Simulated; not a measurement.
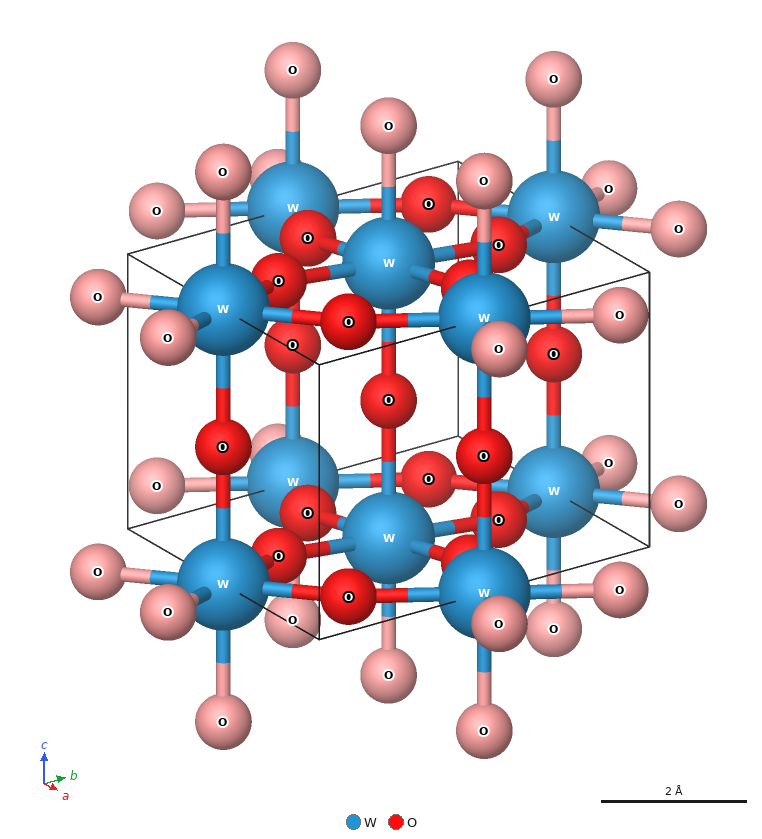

A ball-and-stick rendering, viewed slightly off an axis. The lines enclose the conventional unit cell; boundary atoms appear with their images. Atoms just outside the outline that bond to atoms inside are added, in fainter colours.

Describe the arrangement of the atoms.

- It has the composition WO$_{3}$.
- Its lattice is primitive hexagonal, its space group P6/mmm (No. 191).
- The cell comprises 3 formula units: 3 W, 9 O.
- W bonds to six O in an octahedral arrangement at about 1.9 Å. Every O atom has two W at about 1.9 Å as neighbours.
- The bonds build a three-dimensional framework.

The initial geometry was a structure as deposited in the Crystallography Open Database. The atoms were relaxed in a fixed cell with DFT, PBE, plane-wave PAW, scalar-relativistic.

Cost: a run of the calculation behind this (12 atoms in its input) took 18 s (wall time) on one thread of Arm Neoverse V2. The host was shared, so the time is rough. The program was a development build.
